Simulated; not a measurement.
## NiHg in space group P4/mmm: the states at the Fermi level

```xyz
2
Lattice="2.9840 0.0000 0.0000 0.0000 2.9840 0.0000 0.0000 0.0000 3.1400" Properties=species:S:1:pos:R:3 pbc="T T T"
Ni    1.4920    1.4920    1.5700
Hg    0.0000    0.0000    0.0000
```

All numbers here come from DFT PBE, scalar-relativistic, plane waves, PAW; levels and slopes on a dense k mesh at the converged density. Started with collinear moments, which vanished: the result is non-magnetic and both spins have the same bands. k mesh for the levels: 24×24×22. The geometry was not relaxed (residual pressure 18 GPa). Sheets, masses and frequencies are those of this strained cell.

Part 1: The sheets

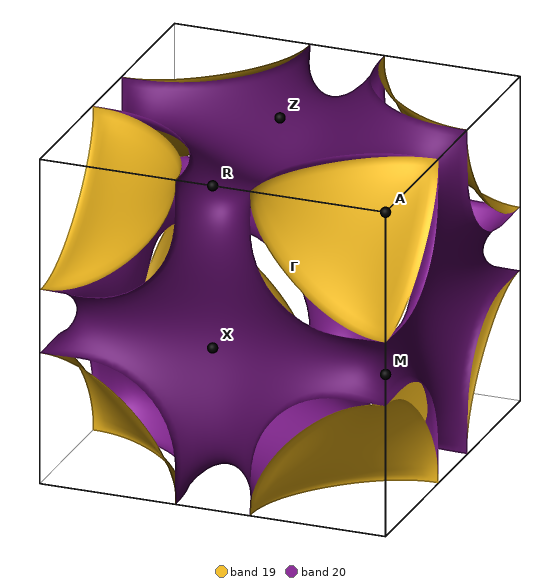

Computed Fermi surface of this crystal. Each colour is one band. The brighter face of a sheet looks towards empty states.

**What does each sheet look like, and where are the electron and hole pockets?**

Two bands cross the Fermi level; this is a three-dimensional metal.

Band 19: one hole pocket centred at A (17 % of the zone).
Band 20: an open electron network that joins neighbouring zones in all directions (17 % of the zone).
A pocket cut by a face of the zone is counted once with the part on the opposite face.

Part 2: Speeds

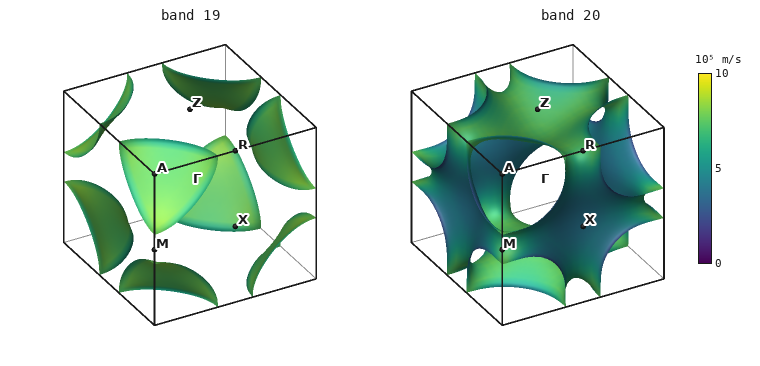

Fermi surface of this crystal, coloured by the Fermi speed.

**Give the range and mean of the Fermi speed for each band.**

Band 19: 6.3 to 8.2 × 10⁵ m/s over most of the sheet, 7.4 × 10⁵ m/s on average over states. Band 20: 3.6 to 7.8 × 10⁵ m/s over most of the sheet, 5.5 × 10⁵ m/s on average over states.

**Which of these bands adds most to the density of states at the Fermi level?**

Band 20, with 0.80 of 1.1 states/eV per cell.

Part 3: Cuts and bands

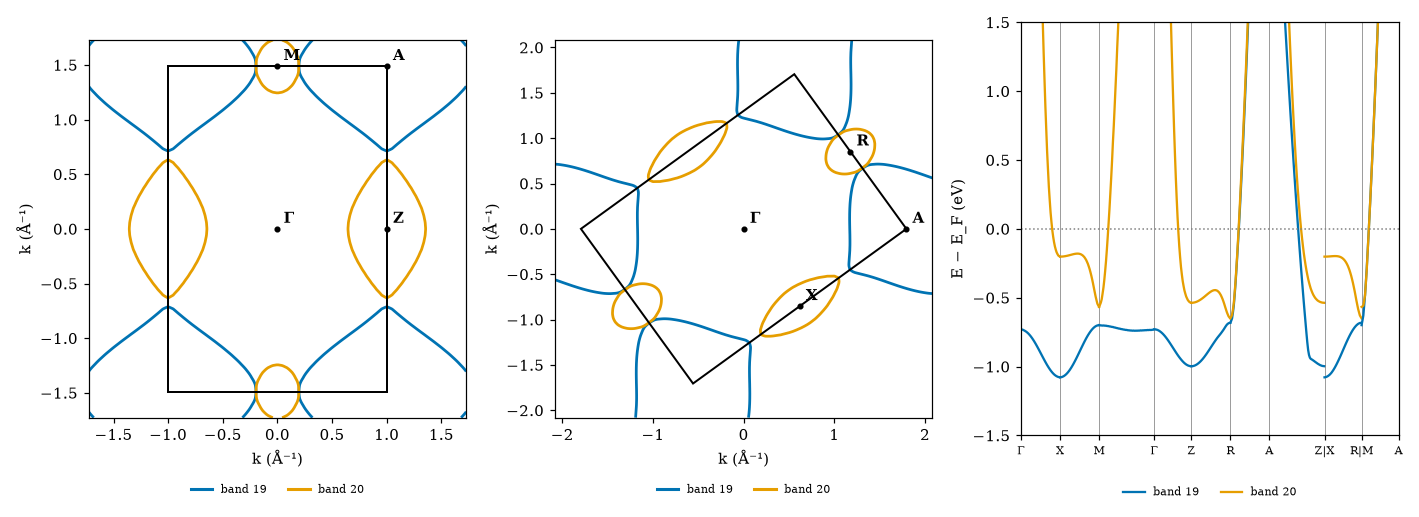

This crystal: cuts through the Fermi surface in the plane through Γ, Z and M and the plane through Γ, A and R, and the bands that cross the Fermi level.

**For each band, read its level at the labelled points (eV from the Fermi level).**

```tsv
band	Γ	Z	M	A	R	X
band 19	−0.73	−1.00	−0.70	above	−0.68	−1.08
band 20	above	−0.54	−0.57	above	−0.65	−0.20
```

Negative values are filled states; "above" and "below" lie outside the plotted window.

Spin-orbit coupling is left out; with Hg it can split, shift or remove sheets. Necks and pockets thinner than about two mesh steps aren't resolved, so separate pockets may in truth be joined.

Cost: 83 s on 1 thread of Arm Neoverse V2 (shared host), peak memory 0.85 GiB.
